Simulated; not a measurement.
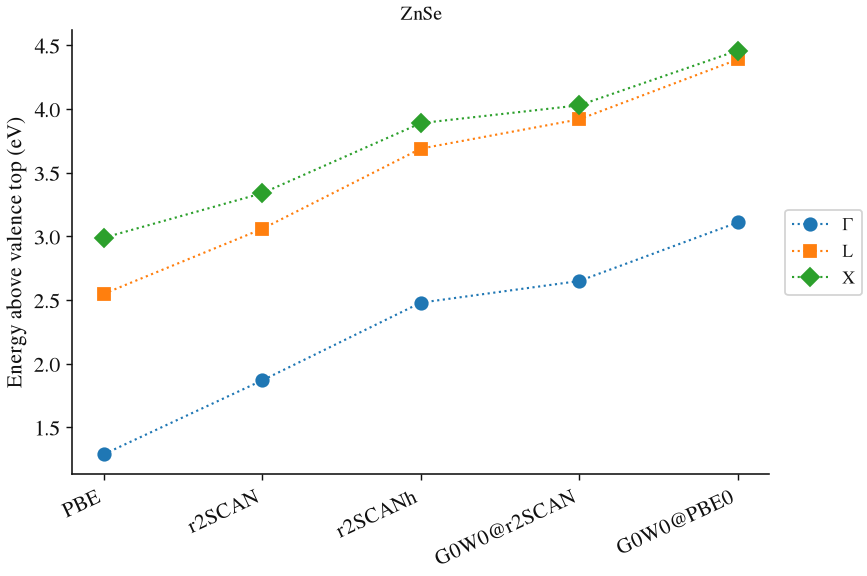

Lowest conduction level at each named k point, counted from the valence-band top at Γ, by several methods on one cell of zincblende ZnSe, space group F-43m, 2 atoms in the primitive cell, relaxed with r2SCAN; cubic a = 5.665 Å. All runs are without spin-orbit coupling and carry no moments.

> How do the methods rank at Γ?

From low to high: PBE 1.29, r2SCAN 1.87, r2SCANh 2.48, G0W0@r2SCAN 2.65, G0W0@PBE0 3.11 eV.

> Do the methods agree on which of these conduction levels is lowest?

Yes: all put it at Γ.

```
     method  program  Γ (eV)  L (eV)  X (eV)
        PBE  unnamed    1.29    2.55    2.99
     r2SCAN  unnamed    1.87    3.06    3.34
    r2SCANh  unnamed    2.48    3.69    3.89
G0W0@r2SCAN  unnamed    2.65    3.92    4.03
  G0W0@PBE0  unnamed    3.11    4.39    4.46
```

Settings. PBE: built-in PAW set, 8×8×8 k mesh, 420 eV cutoff, Fermi-Dirac smearing of 0.02 eV. r2SCAN: built-in PAW set, 8×8×8 k mesh, 500 eV cutoff, fixed occupations. r2SCANh: built-in PAW set, 6×6×6 k mesh, 500 eV cutoff, fixed occupations. G0W0@r2SCAN: r2SCAN, built-in PAW set, 6×6×6 k mesh, 500 eV cutoff, fixed occupations, G0W0 with empty bands 249, screening cutoff 180 eV and frequency treatment contour deformation. G0W0@PBE0: PBE0, built-in PAW set, 6×6×6 k mesh, 420 eV cutoff, fixed occupations, G0W0 with empty bands 249, screening cutoff 180 eV and frequency treatment contour deformation.

These are five of the 12 methods that were run on this cell. Spin-orbit coupling is left out, which matters for Se. r2SCAN, r2SCANh, G0W0@r2SCAN and G0W0@PBE0: the PAW data sets were made with another functional. LDA, GGA and most meta-GGA functionals understate gaps. G0W0@r2SCAN and G0W0@PBE0: the filled d shell of Zn makes GW gaps converge slowly, so they lie under their value at the basis limit. G0W0@r2SCAN and G0W0@PBE0: the k mesh is thin for GW. r2SCANh: the k mesh is thin for exact exchange. The GW values are at finite bands, cutoffs and mesh, short of the basis limit.

Time and hardware: 5 timed runs behind this (inputs of 2 atoms) took 1.4 s to 2.4 min of wall time each (median 24 s), on 2 to 4 threads of various AMD EPYC, Arm Neoverse and Intel Xeon processors, plus one NVIDIA H100 GPU for 2 of the runs. Of these: PBE single point, 1.4 s on 4 threads; r2SCAN single point, 3.2 s on 4 threads; r2SCANh single point, 2.4 min on 2 threads. Launch command of the longest: `dft run input.yaml --threads 2 --pin off --max-ram 2211MiB --backend cpu --events-out ev --progress --plain --runs-dir out`. The times give a sense of scale, and aren't a controlled comparison. The hosts were shared, so the times are rough. The program was a development build.
